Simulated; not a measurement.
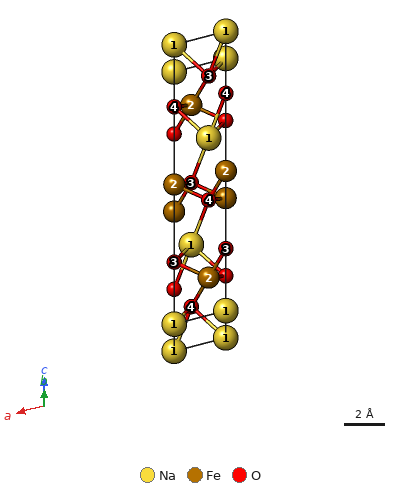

Figure 1. The starting structure (ball-and-stick view of the cell 3 times as large as that of the calculation, set on its symmetry axes, seen at an oblique angle; atoms are numbered from 1 in the order of the input).

**Geometry relaxation of NaFeO$_{2}$ (part 1 of 2)**

The run: geometry relaxation of NaFeO$_{2}$ (R-3m, 4 atoms in the cell). Method and program: DFT LDA+U, scalar-relativistic, plane waves, PAW, Ueff = 3 eV on Fe d, spin-polarised.

The structure derives from an entry of the Crystallography Open Database. Figures and captions count atoms from 1; the log counts them from 0 in places.

## The program's output
```
Warning: checkpoint.read: spin seed differs: saved 55f923d348eb…, current 1182381cfd64…; the loaded state replaces the seed-built initial guess (but the starting_ns of a DFT+U solve that opens without the state's occupation matrices), so the run may converge into the producing seed's basin, or, where the symmetry group that follows from this deck's starting moments and starting_ns does not hold the saved magnetisation, lose that magnetisation at its first build. Where atoms have moved since the state was saved, this difference can also decide whether moments are moved with them. A self-consistent run of this deck without the state starts from its starting moments and, under a DFT+U term, its starting_ns
basis.fft_grid_basis auto: the FFT boxes are laid along the combinations [[1, 0, -1], [0, 1, -1], [0, 0, 1]] of the cell's own vectors, 3.019, 3.019 and 5.590 Å long. The dense box has 24×24×40 points. Along the cell's own vectors, as sized, it would have 40×40×40, 2.78 times as many. Of the 12 symmetry operations that the crystal satisfies within crystal.symmetry.tolerance (time reversal apart; of a slab, those that keep its plane) the dense box along the cell's own vectors carries 12, and the one as laid loses 8 of those. basis.fft_grid_basis: typed keeps the cell's own vectors: state it where this run's energies or levels are differenced outside the engine with another run's, or held beside a run that keeps those vectors.
Na: projections on atomic orbitals take those of the free atom [He] 2s2 2p6 3s1, of charge +0.00 (hamiltonian.pseudopotentials.projection_atoms); the dataset's partial waves leave at most 1.8e-8 of an orbital's norm unspanned inside its sphere
Fe: projections on atomic orbitals take those of the free atom [Ne] 3s2 3p6 3d6 4s2, of charge +0.00 (hamiltonian.pseudopotentials.projection_atoms); the dataset's partial waves leave at most 1.1e-6 of an orbital's norm unspanned inside its sphere
O: projections on atomic orbitals take those of the free atom [He] 2s2 2p4, of charge +0.00 (hamiltonian.pseudopotentials.projection_atoms); the dataset's partial waves leave at most 1.9e-8 of an orbital's norm unspanned inside its sphere
Engine: dft, aarch64-unknown-linux-gnu
Pseudopotentials: kind: paw
Pseudopotential: Na, paw, valence charge 9, recommended cutoff 420 eV (normal), Na.paw
Pseudopotential: Fe, paw, valence charge 16, recommended cutoff 420 eV (normal), Fe.paw
Pseudopotential: O, paw, valence charge 6, recommended cutoff 420 eV (normal), O.paw
Functional definition: SPW92
  exchange = slater_x
  correlation = pw_c
Crystal: 4 atoms, lattice volume = 41.917 Å³
Basis set: ecut = 420 eV, 803 PW (Γ), FFT grids on a1−a3, a2−a3, a3
Bands: 24, of which v1, the nominal top of the filled ones, is band 19 counted from 1 (18 counted from 0)
Symmetry: 12 space group operations
Space group: R-3m (ITA 166), of the structure as read, at distance tolerance 3.5e-5 Å
Magnetic group: BNS 166.97 (UNI 1327), of the structure as read, at distance tolerance 3.5e-5 Å
k-points: 116 of 1000
Non-local potential: Na, projectors of the file, l = 0: 3, l = 1: 2, l = 2: 1
Non-local potential: Fe, projectors of the file, l = 0: 3, l = 1: 2, l = 2: 3, l = 3: 1
Non-local potential: O, projectors of the file, l = 0: 2, l = 1: 2, l = 2: 1
PAW form: soft (Blöchl's): semilocal exchange-correlation on the pseudo side does not see the compensation charge
PAW frozen core: Na, regenerated for the run's functional, and the local potential with it (the file was generated under x = pbe(κ = 0.804, μ = 0.2195149727645171), c = pbe(β = 0.06672455060314922))
PAW frozen core: Fe, regenerated for the run's functional, and the local potential with it (the file was generated under x = pbe(κ = 0.804, μ = 0.2195149727645171), c = pbe(β = 0.06672455060314922))
PAW frozen core: O, regenerated for the run's functional, and the local potential with it (the file was generated under x = pbe(κ = 0.804, μ = 0.2195149727645171), c = pbe(β = 0.06672455060314922))
PAW one-centre angular grid: Na, 110 points (default); XC on 64 Gauss nodes
PAW one-centre angular grid: Fe, 590 points (default); XC on 64 Gauss nodes
PAW one-centre angular grid: O, 110 points (default); XC on 64 Gauss nodes
Initial density: read from a saved state, or passed on in memory by an earlier SCF of this step, an earlier step, the calling program or the single point that the run made first
Stability of the state it starts from, as read at its close in the collinear treatment: not read negative (Ritz values of 1 − χ₀K, real part plus size of imaginary part, from 0.50 to 2.9, by its mixing steps under the symmetry group of the SCF that read it); nothing settles its magnetic order
Starting moments: Σ|m| = 1.02 μB on 1 of 4 sites; this step starts from the density that it was given
Initial wavefunctions: pseudopotential atomic-orbital guess
Functional: x = slater, c = lda
iter 1 solved again at ethr=3.99e-8 eV; its pass at ethr=3.10e-3 eV (dr2=1.48e-5 eV) is discarded
SCF iter   1: F=—  HF=-6995.684125 eV  |F-HF|=—  |Δ(HF+E_count)|=         —  Δρ=2.49e-6 (↑1.75e-6 ↓2.49e-6)  dr2=1.85e-9  dr2_m=1.22e-9  M=1.000 μB ∫|m|=1.172 μB  β_m=0.30  ethr=3.99e-8  ⟨swp⟩=3.0  Hψ=36420  notcnv=0
eigensolver tolerance schedule: the retry pair's looser diagonalisation over-reported the residual by 7978.70 of it (diagonalisation noise at 0.11 of the residual, at the tolerance the schedule requests for it); recorded, not acted on — ethr = c·dr2/N_el stays at c = 1.0e-1
preconditioner: auto → none  [insulator: Δε(μ)=1.516 eV  Ē_g=15.418 eV  σ=0.050 eV  W_gap=1.00  n_scr=16 (ndim 8)  ℏωp=29.8 eV  f_vac=0.077  D(μ)=0.00/eV (n_scr^D=0)  ε∞_Penn≈4.7]
SCF iter   2: F=-6995.684125 eV  HF=-6995.684125 eV  |F-HF|=2.32e-10  |Δ(HF+E_count)|=   9.15e-9  Δρ=2.08e-6 (↑2.08e-6 ↓1.80e-6)  dr2=1.30e-9  dr2_m=1.04e-9  M=1.000 μB ∫|m|=1.172 μB  ethr=5.00e-12  ⟨swp⟩=5.4  Hψ=18958  notcnv=0
SCF 1 converged in 2 iterations: F = -6995.684125 eV  dr2 = 1.30e-9
  greatest PAW one-centre occupation: 1.001 electrons in one spin orbital (limit 2), on the Fe atom at site 1 (counted from 0), in its partial waves of l = 1
relax step   1: F+E_penalty+E_count = -6995.68412525 eV  Δ(F+E_penalty+E_count) = +0.000e0 eV  max|allowed force component| = 1.214e0 eV/Å  Δτ_max = 0.0000 Å  P = -11.778 GPa  Ω = 41.917 Å³  fix = [volume]  reactions: volume -11.778 GPa  (2 SCF iters, dr2 threshold 1.00e-7 eV, accepted)
Basis set: ecut = 420 eV, 799 PW (Γ), FFT grids on a1−a3, a2−a3, a3
Initial density: handed on by an earlier stage of this run
Initial wavefunctions: those handed on with the density
iter 1 solved again at ethr=3.50e-5 eV; its pass at ethr=3.10e-3 eV (dr2=1.29e-2 eV) is discarded
SCF iter   1: F=—  HF=-6995.782930 eV  |F-HF|=—  |Δ(HF+E_count)|=         —  Δρ=6.35e-3 (↑5.61e-3 ↓6.35e-3)  dr2=1.33e-2  dr2_m=1.95e-3  M=1.000 μB ∫|m|=1.176 μB  β_m=0.30  ethr=3.50e-5  ⟨swp⟩=1.5  Hψ=28770  notcnv=0
preconditioner: auto → none  [insulator: Δε(μ)=1.525 eV  Ē_g=15.436 eV  σ=0.050 eV  W_gap=1.00  n_scr=16 (ndim 8)  ℏωp=29.8 eV  f_vac=0.074  D(μ)=0.00/eV (n_scr^D=0)  ε∞_Penn≈4.7]
SCF iter   2: F=—  HF=-6995.782693 eV  |F-HF|=—  |Δ(HF+E_count)|=   2.37e-4  Δρ=4.27e-3 (↑3.42e-3 ↓4.27e-3)  dr2=5.35e-3  dr2_m=9.34e-4  M=1.000 μB ∫|m|=1.174 μB  β_m=0.49  ethr=3.50e-5  ⟨swp⟩=1.5  Hψ=6104  notcnv=0
SCF iter   3: F=—  HF=-6995.787301 eV  |F-HF|=—  |Δ(HF+E_count)|=   4.61e-3  Δρ=4.97e-3 (↑4.97e-3 ↓3.72e-3)  dr2=2.57e-2  dr2_m=3.28e-4  M=1.000 μB ∫|m|=1.178 μB  β_m=0.29  ethr=1.45e-5  ⟨swp⟩=2.0  Hψ=11073  notcnv=0  recentre
SCF iter   4: F=—  HF=-6995.783659 eV  |F-HF|=—  |Δ(HF+E_count)|=   3.64e-3  Δρ=1.09e-3 (↑9.67e-4 ↓1.09e-3)  dr2=2.84e-4  dr2_m=1.09e-4  M=1.000 μB ∫|m|=1.175 μB  β_m=0.39  ethr=1.45e-5  ⟨swp⟩=2.2  Hψ=10096  notcnv=0  defer=32
SCF iter   5: F=—  HF=-6995.783915 eV  |F-HF|=—  |Δ(HF+E_count)|=   2.56e-4  Δρ=2.07e-4 (↑2.04e-4 ↓2.07e-4)  dr2=5.30e-6  dr2_m=1.23e-5  M=1.000 μB ∫|m|=1.175 μB  β_m=0.50  ethr=7.66e-7  ⟨swp⟩=2.3  Hψ=10555  notcnv=0  defer=32
SCF iter   6: F=—  HF=-6995.783938 eV  |F-HF|=—  |Δ(HF+E_count)|=   2.26e-5  Δρ=1.32e-4 (↑1.31e-4 ↓1.32e-4)  dr2=4.44e-7  dr2_m=6.33e-6  M=1.000 μB ∫|m|=1.175 μB  β_m=0.75  ethr=1.43e-8  ⟨swp⟩=2.0  Hψ=7345  notcnv=0  defer=32
SCF iter   7: F=—  HF=-6995.783954 eV  |F-HF|=—  |Δ(HF+E_count)|=   1.61e-5  Δρ=1.01e-4 (↑5.67e-5 ↓1.01e-4)  dr2=6.01e-7  dr2_m=2.18e-6  M=1.000 μB ∫|m|=1.175 μB  β_m=0.87  ethr=1.08e-9  ⟨swp⟩=6.4  Hψ=23785  notcnv=0
SCF iter   8: F=—  HF=-6995.783962 eV  |F-HF|=—  |Δ(HF+E_count)|=   8.75e-6  Δρ=3.37e-5 (↑1.25e-5 ↓3.37e-5)  dr2=1.49e-7  dr2_m=1.36e-7  M=1.000 μB ∫|m|=1.176 μB  β_m=0.94  ethr=1.08e-9  ⟨swp⟩=3.8  Hψ=23619  notcnv=0
SCF iter   9: F=-6995.783963 eV  HF=-6995.783963 eV  |F-HF|=7.28e-8  |Δ(HF+E_count)|=   9.45e-7  Δρ=1.02e-5 (↑8.14e-6 ↓1.02e-5)  dr2=5.70e-8  dr2_m=2.91e-9  M=1.000 μB ∫|m|=1.176 μB  ethr=4.03e-10  ⟨swp⟩=4.6  Hψ=20896  notcnv=0
SCF 2 converged in 9 iterations: F = -6995.783963 eV  dr2 = 5.70e-8
relax step   2: F+E_penalty+E_count = -6995.78396323 eV  Δ(F+E_penalty+E_count) = -9.984e-2 eV  max|allowed force component| = 3.938e-1 eV/Å  Δτ_max = 0.0479 Å  P = -14.359 GPa  Ω = 41.917 Å³  energy of the carried Pulay correction = +2.212e-16 eV  fix = [volume]  reactions: volume -14.359 GPa  (9 SCF iters, dr2 threshold 4.00e-7 eV, accepted)
iter 1 solved again at ethr=1.01e-5 eV; its pass at ethr=3.10e-3 eV (dr2=3.74e-3 eV) is discarded
SCF iter   1: F=—  HF=-6995.794707 eV  |F-HF|=—  |Δ(HF+E_count)|=         —  Δρ=2.38e-3 (↑2.38e-3 ↓1.57e-3)  dr2=3.70e-3  dr2_m=1.35e-4  M=1.000 μB ∫|m|=1.183 μB  β_m=0.30  ethr=1.01e-5  ⟨swp⟩=2.6  Hψ=26099  notcnv=0
preconditioner: auto → none  [insulator: Δε(μ)=1.512 eV  Ē_g=15.394 eV  σ=0.050 eV  W_gap=1.00  n_scr=16 (ndim 8)  ℏωp=29.8 eV  f_vac=0.069  D(μ)=0.00/eV (n_scr^D=0)  ε∞_Penn≈4.7]
SCF iter   2: F=—  HF=-6995.794394 eV  |F-HF|=—  |Δ(HF+E_count)|=   3.13e-4  Δρ=1.42e-3 (↑1.42e-3 ↓1.41e-3)  dr2=2.41e-3  dr2_m=5.98e-5  M=1.000 μB ∫|m|=1.182 μB  β_m=0.26  ethr=1.00e-5  ⟨swp⟩=2.0  Hψ=8118  notcnv=0
SCF iter   3: F=—  HF=-6995.794107 eV  |F-HF|=—  |Δ(HF+E_count)|=   2.88e-4  Δρ=1.02e-3 (↑1.02e-3 ↓5.51e-4)  dr2=2.99e-4  dr2_m=5.87e-5  M=1.000 μB ∫|m|=1.184 μB  β_m=0.32  ethr=6.52e-6  ⟨swp⟩=2.0  Hψ=6774  notcnv=0
SCF iter   4: F=—  HF=-6995.794114 eV  |F-HF|=—  |Δ(HF+E_count)|=   6.96e-6  Δρ=4.35e-4 (↑4.35e-4 ↓2.98e-4)  dr2=3.21e-5  dr2_m=2.16e-5  M=1.000 μB ∫|m|=1.185 μB  β_m=0.40  ethr=8.07e-7  ⟨swp⟩=2.0  Hψ=7213  notcnv=0
SCF iter   5: F=—  HF=-6995.794137 eV  |F-HF|=—  |Δ(HF+E_count)|=   2.37e-5  Δρ=1.42e-4 (↑1.42e-4 ↓9.92e-5)  dr2=1.36e-6  dr2_m=4.71e-6  M=1.000 μB ∫|m|=1.186 μB  β_m=0.59  ethr=8.67e-8  ⟨swp⟩=2.1  Hψ=7787  notcnv=0
SCF iter   6: F=—  HF=-6995.794142 eV  |F-HF|=—  |Δ(HF+E_count)|=   5.07e-6  Δρ=5.82e-5 (↑5.30e-5 ↓5.82e-5)  dr2=2.31e-7  dr2_m=1.07e-6  M=1.000 μB ∫|m|=1.187 μB  β_m=0.79  ethr=1.08e-9  ⟨swp⟩=5.2  Hψ=23818  notcnv=0
SCF iter   7: F=—  HF=-6995.794145 eV  |F-HF|=—  |Δ(HF+E_count)|=   2.64e-6  Δρ=2.86e-5 (↑2.14e-5 ↓2.86e-5)  dr2=1.49e-7  dr2_m=2.22e-7  M=1.000 μB ∫|m|=1.188 μB  β_m=0.90  ethr=6.24e-10  ⟨swp⟩=5.0  Hψ=22763  notcnv=0
iter 8 did not close the SCF: its close was put off for a magnetic moment that had not settled (scf_convergence_deferred on its scf_iter line)
SCF iter   8: F=-6995.794146 eV  HF=-6995.794146 eV  |F-HF|=3.12e-8  |Δ(HF+E_count)|=   8.96e-7  Δρ=1.84e-5 (↑1.29e-5 ↓1.84e-5)  dr2=4.20e-8  dr2_m=8.35e-8  M=1.000 μB ∫|m|=1.189 μB  β_m=0.95  ethr=4.02e-10  ⟨swp⟩=5.0  Hψ=23493  notcnv=0
SCF iter   9: F=-6995.794146 eV  HF=-6995.794146 eV  |F-HF|=1.23e-7  |Δ(HF+E_count)|=   2.79e-7  Δρ=1.57e-5 (↑1.57e-5 ↓7.50e-6)  dr2=1.22e-7  dr2_m=1.82e-8  M=1.000 μB ∫|m|=1.189 μB  ethr=1.14e-10  ⟨swp⟩=2.0  Hψ=19762  notcnv=0
SCF 3 converged in 9 iterations: F = -6995.794146 eV  dr2 = 1.22e-7
relax step   3: F+E_penalty+E_count = -6995.79414605 eV  Δ(F+E_penalty+E_count) = -1.018e-2 eV  max|allowed force component| = 8.779e-3 eV/Å  Δτ_max = 0.0249 Å  P = -16.193 GPa  Ω = 41.917 Å³  energy of the carried Pulay correction = +1.475e-16 eV  fix = [volume]  reactions: volume -16.193 GPa  (9 SCF iters, dr2 threshold 4.00e-7 eV, accepted)
Initial wavefunctions: pseudopotential atomic-orbital guess (no wavefunctions were taken with the density)
iter 1 solved again at ethr=6.30e-8 eV; its pass at ethr=3.10e-3 eV (dr2=2.33e-5 eV) is discarded
SCF iter   1: F=—  HF=-6995.795376 eV  |F-HF|=—  |Δ(HF+E_count)|=         —  Δρ=3.95e-4 (↑3.95e-4 ↓3.23e-4)  dr2=7.07e-6  dr2_m=2.70e-6  M=1.000 μB ∫|m|=1.189 μB  β_m=0.30  ethr=6.30e-8  ⟨swp⟩=3.0  Hψ=36307  notcnv=0
preconditioner: auto → none  [insulator: Δε(μ)=1.509 eV  Ē_g=15.401 eV  σ=0.050 eV  W_gap=1.00  n_scr=16 (ndim 8)  ℏωp=29.8 eV  f_vac=0.067  D(μ)=0.00/eV (n_scr^D=0)  ε∞_Penn≈4.7]
SCF iter   2: F=—  HF=-6995.795457 eV  |F-HF|=—  |Δ(HF+E_count)|=   8.03e-5  Δρ=2.75e-4 (↑2.75e-4 ↓2.26e-4)  dr2=3.37e-6  dr2_m=1.33e-6  M=1.000 μB ∫|m|=1.189 μB  β_m=0.57  ethr=1.91e-8  ⟨swp⟩=1.0  Hψ=5568  notcnv=0
SCF iter   3: F=—  HF=-6995.795535 eV  |F-HF|=—  |Δ(HF+E_count)|=   7.87e-5  Δρ=1.42e-4 (↑1.42e-4 ↓1.16e-4)  dr2=2.20e-5  dr2_m=1.20e-7  M=1.000 μB ∫|m|=1.188 μB  β_m=0.38  ethr=9.10e-9  ⟨swp⟩=2.0  Hψ=9628  notcnv=0  recentre
SCF iter   4: F=—  HF=-6995.795535 eV  |F-HF|=—  |Δ(HF+E_count)|=   4.03e-7  Δρ=7.55e-6 (↑7.55e-6 ↓7.17e-6)  dr2=1.32e-8  dr2_m=5.31e-9  M=1.000 μB ∫|m|=1.189 μB  β_m=0.41  ethr=9.10e-9  ⟨swp⟩=2.0  Hψ=9584  notcnv=0
SCF iter   5: F=—  HF=-6995.795535 eV  |F-HF|=—  |Δ(HF+E_count)|=   2.99e-8  Δρ=4.11e-6 (↑4.11e-6 ↓4.09e-6)  dr2=2.22e-9  dr2_m=3.86e-9  M=1.000 μB ∫|m|=1.189 μB  β_m=0.70  ethr=3.58e-11  ⟨swp⟩=2.0  Hψ=9752  notcnv=0
SCF iter   6: F=—  HF=-6995.795535 eV  |F-HF|=—  |Δ(HF+E_count)|=   1.07e-8  Δρ=2.10e-6 (↑2.10e-6 ↓2.02e-6)  dr2=2.76e-10  dr2_m=1.43e-9  M=1.000 μB ∫|m|=1.189 μB  β_m=0.85  ethr=1.73e-12  ⟨swp⟩=4.0  Hψ=18419  notcnv=0
SCF iter   7: F=-6995.795535 eV  HF=-6995.795535 eV  |F-HF|=3.62e-10  |Δ(HF+E_count)|=   6.94e-9  Δρ=1.14e-6 (↑1.14e-6 ↓1.13e-6)  dr2=6.36e-10  dr2_m=2.58e-10  M=1.000 μB ∫|m|=1.189 μB  ethr=1.00e-12  ⟨swp⟩=4.0  Hψ=19105  notcnv=0
SCF 4 converged in 7 iterations: F = -6995.795535 eV  dr2 = 6.36e-10
relax step   4: F+E_penalty+E_count = -6995.79553487 eV  Δ(F+E_penalty+E_count) = -1.389e-3 eV  max|allowed force component| = 8.838e-3 eV/Å  Δτ_max = 0.0000 Å  P = -16.166 GPa  Ω = 41.917 Å³  fix = [volume]  reactions: volume -16.166 GPa  stress off target by 2.22e-1 GPa on what of the cell is left free  SCF on the basis re-selected at this cell (its energy is not comparable with the rows above)  (7 SCF iters)
basis re-selected at this cell: Δ(F+E_penalty+E_count) = -1.389e-3 eV, ΔP = +0.027 GPa vs the last step (what re-selecting the basis moved, of the pressure what is left beyond the Pulay correction that the steps carried, after the strain that the cell walked since its last selection, with what the two solves' SCF thresholds leave and, on support functions, any second-order correction that the steps lacked; it is no measure of the basis error at this ecutwfc). The dense FFT grid was sized anew with the basis: this SCF ran on 20×20×40 points, the steps before it on 24×24×40, so part of this shift can come from that change (see relax.cell in the input reference). This SCF's stress stands 2.22e-1 GPa from its target on what of the cell is left free (relax.cell.stress_tol is 2.00e-1 GPa) and its largest allowed force component is 8.84e-3 eV/Å (relax.f_tol is 2.00e-2 eV/Å): not within both, so this SCF does not close the relaxation
iter 1 solved again at ethr=3.92e-8 eV; its pass at ethr=3.10e-3 eV (dr2=1.45e-5 eV) is discarded
```

Time and hardware: the LDA+U fixed-volume relaxation behind this (4 atoms in its input) took 23 s (wall time) on 4 threads of Arm Neoverse V2, with a peak memory of 0.58 GiB. The command was `dft run input.yaml --threads 4 --pin off --max-ram 9216MiB --backend cpu --events-out ev --progress --plain --runs-dir out`. The host was shared with other jobs. The program was a development build.
